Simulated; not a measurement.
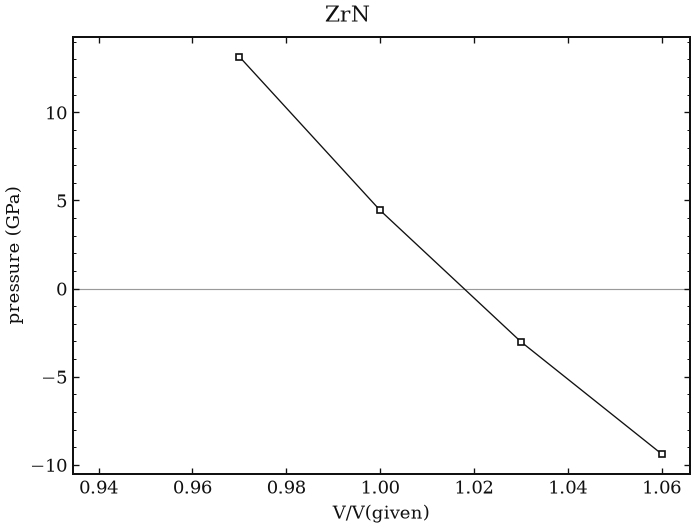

The picture above shows the pressure against V/V(given) for ZrN, space group Fm-3m (No. 225).

Starting cell:
```
Zr N
1.0
     0.00000    2.28423    2.28423
     2.28423    0.00000    2.28423
     2.28423    2.28423    0.00000
Zr N
1 1
Direct
  0.00000 0.00000 0.00000
  0.50000 0.50000 0.50000
```

How it was computed, with an electronic-structure code: periodic Kohn-Sham DFT of a crystal at fixed atoms, scaled to the stated factor times the given cell; pressure positive in compression. Level: PBE.

method frozen-core PAW; relativity scalar; k mesh 9×9×9; occupations Fermi–Dirac; smearing width 0.01 eV; wave cutoff 420 eV; PAW set soft_2.

V(given) is 11.92 Å³/atom.

The point at V/V(given) 0.941 is left out of the plot. What does the calculation give there?

```json
{"V/V(given)": "0.941", "pressure (GPa)": "23.2"}
```

Run times: 5 timed runs behind this (inputs of 2 atoms) took 2 to 10 s of wall time each (median 2 s), on one thread of Arm Neoverse V2 (where recorded). Some hosts were shared, and the program was a development build.
